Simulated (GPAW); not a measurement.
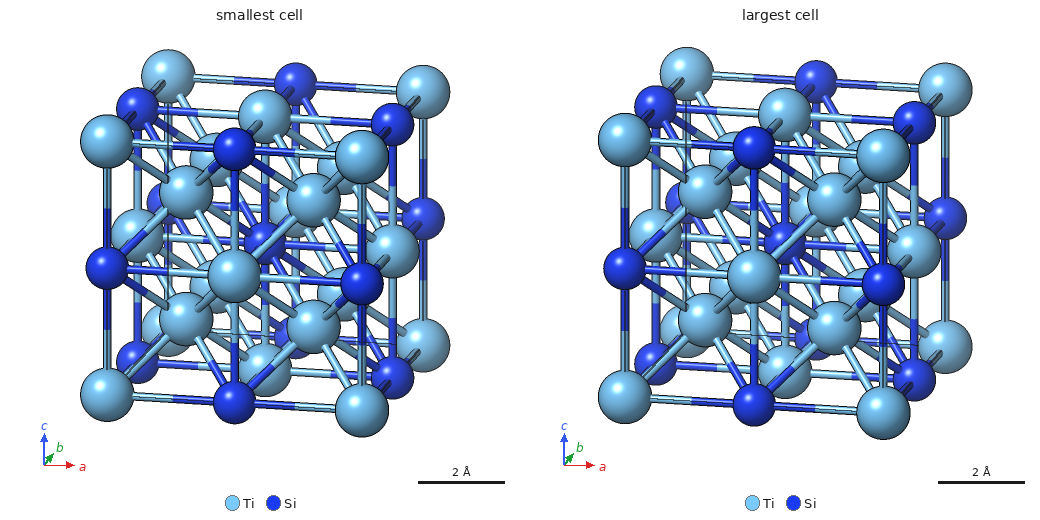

Ti₃Si, D0₃ (BiF₃ or Fe₃Al type), space group Fm-3m (No. 225), relaxed (cell and atoms, zero pressure) with five choices of dispersion term on top of PBEsol; the smallest and the largest of the relaxed conventional cells are drawn to one scale (sticks follow a distance rule). The start was a structure listed in the Materials Project. It needn't be the stable form of this composition.

Alike in all runs: GPAW 26.7.0; functional PBEsol; potentials PAW data sets generated in the run's folder for this functional; cutoff 600 eV; k mesh 7 × 7 × 7 on the run's cell of 4 atoms; occupations fermi-dirac, width 0.05 eV; no spin polarisation; no spin-orbit coupling. All runs are metallic.

```tsv
level	volume (Å³/atom)	a (Å)
D4	14.79	6.185
none	14.94	6.206
D3(BJ)-ATM	?	?
D3(BJ)	14.31	6.117
D3	14.47	6.140
```

What does D3(BJ)-ATM give?

Answer. Volume 14.44 Å³/atom; a 6.136 Å. That is between D3(BJ) and D3 in volume.

Order the levels by the relaxed volume, smallest first.

Answer. D3(BJ) (14.31 Å³/atom), D3(BJ)-ATM (14.44 Å³/atom), D3 (14.47 Å³/atom), D4 (14.79 Å³/atom), none (14.94 Å³/atom). Rows within a few tenths of a per cent can't be told apart.

Caveat: the grids may change between steps; pairwise dispersion terms can overbind metals strongly.

Timing: 5 timed runs behind this (inputs of 4 atoms) took 1.8 to 4.2 min of wall time each (median 2.2 min), on one thread of Arm Neoverse V2. For example: PBEsol cell relaxation, 1.8 min; PBEsol+D3 cell relaxation, 2.2 min; PBEsol+D3(BJ) cell relaxation, 2.2 min; PBEsol+D4 cell relaxation, 4.2 min. Each time covers all that its run computed. The hosts were shared with other jobs.
